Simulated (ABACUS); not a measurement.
## Energy of CsH along an even scaling of the cell

System: CsH (2 atoms in the cell).
Method: Kohn-Sham DFT of a periodic cell, PBE, PseudoDojo NC SR 0.4.1 PBE standard, no spin polarisation (ABACUS 3.10.1).

The 7 runs differ only in the geometry, by an even scaling of the cell at fixed fractional positions. The structure derives from a Materials Project entry.

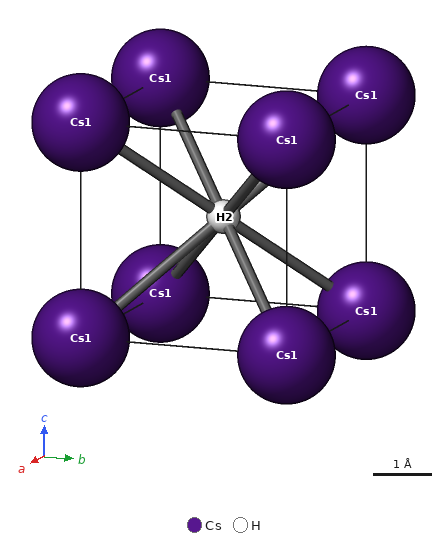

Figure 1. The structure of run 4 (ball-and-stick view of the cell of the calculation, seen slightly off an axis; atoms are numbered from 1 in the order of the input).

## Input of run 4
```
INPUT_PARAMETERS
suffix              CsH
calculation         scf
basis_type          pw
pseudo_dir          ./
symmetry            1
dft_functional      pbe
ecutwfc             73
pseudo_rcut         10
nspin               1
nbands              9
ks_solver           dav
smearing_method     fd
smearing_sigma      0.00367493
scf_thr             1e-08
scf_nmax            100
mixing_type         broyden
mixing_beta         0.7
cal_force           1
cal_stress          1
kpar                4
```

## File STRU of run 4
```
ATOMIC_SPECIES
Cs 132.9055 Cs.upf
H 1.0080 H.upf

LATTICE_CONSTANT
1.8897261246

LATTICE_VECTORS
3.8184085400 0.0000000000 0.0000000000
0.0000000000 3.8184085400 0.0000000000
0.0000000000 0.0000000000 3.8184085400

ATOMIC_POSITIONS
Direct

Cs
0.0
1
0.0000000000 0.0000000000 0.0000000000 1 1 1

H
0.0
1
0.5000000000 0.5000000000 0.5000000000 1 1 1
```

## File KPT of run 4
```
K_POINTS
0
Gamma
7 7 7 0 0 0
```

Command:
```bash
OMP_NUM_THREADS=1 mpirun -np 4 abacus > log
```

Run 6 differs from it as follows:
```diff
-3.8184085400 0.0000000000 0.0000000000
-0.0000000000 3.8184085400 0.0000000000
-0.0000000000 0.0000000000 3.8184085400
+3.8686565199 0.0000000000 0.0000000000
+0.0000000000 3.8686565199 0.0000000000
+0.0000000000 0.0000000000 3.8686565199
```

## Results, with one run withheld

```tsv
run	volume per atom (Å³)	free energy per atom, from the lowest run given (meV)	pressure (GPa)	gap on the mesh (eV)
1	26.166	8.82	1.26	3.21
2	26.723	5.01	0.92	3.19
3	27.280	2.35	0.61	3.13
4	27.837	0.72	0.33	3.07
5	28.393	0.00	0.08	3.02
6	28.950	?	?	?
7	29.507	0.96	−0.35	2.92
```

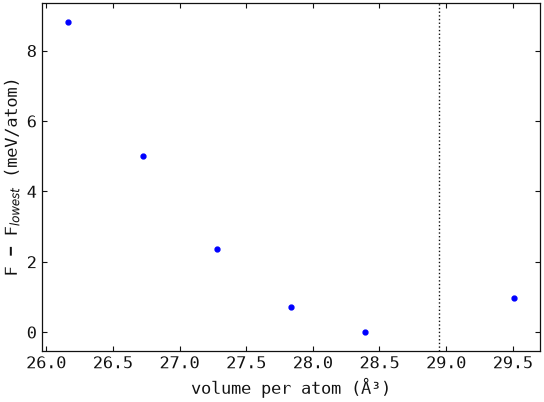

Figure 2. Free energy per atom of the runs given; the dotted line marks run 6.

What should run 6 give?

A cubic polynomial in V^(−2/3) (the Birch–Murnaghan form), fitted to the 6 runs given, misses them by under 0.01 meV per atom. With x = V^(−2/3) − 0.10946 Å⁻², it reads F = 1.2567 + 1042.7 x + 2.0971e+05 x² + 5.8201e+05 x³ (meV per atom). At run 6 it gives 0.11 meV per atom, and the run itself gives 0.11. The slope of the fit gives a pressure −dF/dV of −0.14 GPa there, and the run prints −0.15 GPa. The fit has its minimum at 28.592 Å³ per atom, where V d²F/dV² gives 11.7 GPa: the bulk modulus at this level, since symmetry fixes the shape and the positions. The gap on the mesh goes, without turning, from 3.21 eV in run 1 to 2.92 eV in run 7; run 6 has 2.97 eV. These are gaps of this functional on this mesh, which can miss the band edges; they aren't the measured gap.

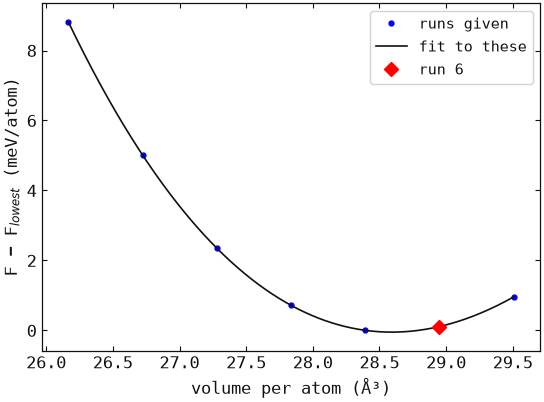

Figure 3. The fit and the withheld run.

## Some lines of the output (run 6)
```
[...]
                          Volume (Bohr^3) = 390.73
                             Volume (A^3) = 57.9002
 E_Fermi        0.3455679338         4.7016929463
 E_Fermi        0.3719819237         5.0610737154
 E_Fermi        0.3692875605         5.0244150228
 E_Fermi        0.3680513537         5.0075955663
 E_Fermi        0.4315569582         5.8716336429
 E_KS(sigma->0) -47.9356969917       -652.1986166879
 E_Fermi        0.4316188896         5.8724762626
 final etot is -652.19861669 eV
 EFERMI = 5.8724762626 eV
 TOTAL-PRESSURE: -1.498771 KBAR
 !FINAL_ETOT_IS -652.1986166879706843 eV
```

Run times: 7 timed runs behind this (PBE equation of state; inputs of 2 atoms) took 2.3 to 2.8 s of wall time each (median 2.4 s), on 4 MPI ranks of Intel Xeon 6975P-C (Granite Rapids). The hosts were shared with other jobs.
